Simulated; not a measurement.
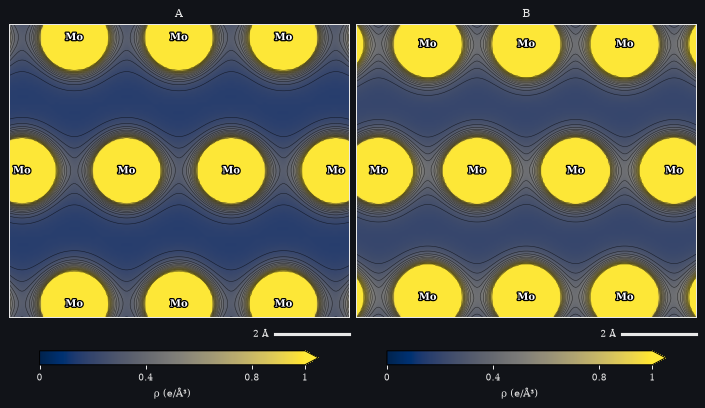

Mo. The valence electron density of two cells that differ in size and shape, on the (011) plane of each (indices in the axes of the calculation cell), at one length scale and on one colour scale; one has 15.3 and the other 18.1 Å³ an atom.

Space group P6/mmm; a cell that goes back to a database of computed crystals (as listed there, or changed since), not necessarily the ambient phase; computed without spin polarisation.

Computed with an electronic-structure code, DFT r2SCAN, scalar-relativistic, plane waves, PAW.

The larger cell:

```
Mo
1.0
     2.81758    0.00000    0.00000
    -1.40879    2.44009    0.00000
     0.00000    0.00000    2.63184
Mo
1
Direct
  0.00000 0.00000 0.50000
```

The smaller cell: a = 2.653 Å, b = 2.653 Å, c = 2.517 Å, α = 90.00°, β = 90.00°, γ = 120.00°.

**Which panel shows the smaller cell, and what does the compression change?**

Panel B is the smaller cell, by 15 % in volume. From the larger cell to the smaller, one Mo–Mo contact goes from 2.82 to 2.65 Å, and the density at its midpoint from 0.34 to 0.43 e/Å³; the pressure goes from −16 to 20 GPa.

Of two timed runs behind this (r2SCAN single point), the shorter needed 19 s of wall time and the longer 20 s, on one thread of Intel Xeon at 2.5 GHz (Skylake/Cascade Lake). The hosts were shared with other jobs. The program was a development build.
